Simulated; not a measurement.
LaTl3

Input

```
crystal:
  lattice:
    - [4.75101, 0.0, 0.0]
    - [0.0, 4.75101, 0.0]
    - [0.0, 0.0, 4.799]
  atoms:
    - { symbol: La, position: [0.0, 0.0, 0.0] }
    - { symbol: Tl, position: [0.0, 0.5, 0.5] }
    - { symbol: Tl, position: [0.5, 0.0, 0.5] }
    - { symbol: Tl, position: [0.5, 0.5, 0.0] }
kpoints:
  mp_grid: { grid: [8, 8, 8] }
scf:
  occupations: { method: fermi_dirac, width: 0.05 }
hamiltonian:
  xc: pbesol
  pseudopotentials: { kind: paw }
output:
  forces: true
  stress: true
  eigenvalues: true
  efg: { contact_densities: true }
  write_density: true
  write_potential: true
  elf: true
  volumetric_format: npy
```

Launched as:

```sh
dft run input.yaml --threads 1 --pin off --max-ram 4096MiB --backend cpu --events-out ev --progress --plain --runs-dir out
```

Below, planes, directions and counts refer to the conventional cell (a = 4.75 Å, b = 4.75 Å, c = 4.80 Å, α = 90.00°, β = 90.00°, γ = 90.00°).

Space group P4/mmm; changed on purpose from its base cell (equal xx and yy strain of -1 %, PAW files).

These are results of DFT, PBEsol, PAW with the program's default frozen-core files, scalar-relativistic, not measurements.

What will maps of the valence pseudo-density and electron localisation function show?

Answer. La–Tl (3.38 Å): the density is about 0.14 e/Å³ at the midpoint; the ELF is about 0.15 at the midpoint; no shared electron pair shows on this line.

Does the calculation give a band gap?

Answer. It has no gap at the Fermi level at this level of theory.

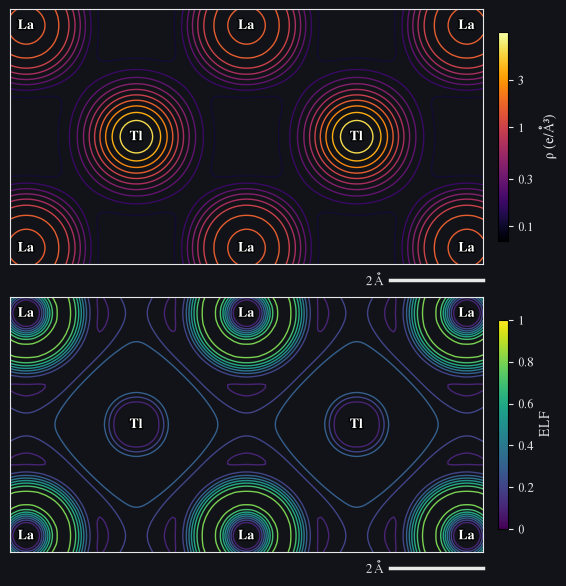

Computed valence pseudo-density and electron localisation function on the (010) plane of the conventional cell, in this order. 

Core electrons are frozen (PAW), and the valence fields are smoothed inside the atomic spheres.

The run behind this (4 atoms in its input) took 19 s on one thread of AMD EPYC 7R43 (Zen 3), with a peak memory of 0.62 GiB. The host was shared, so the time is rough. The program was a development build.
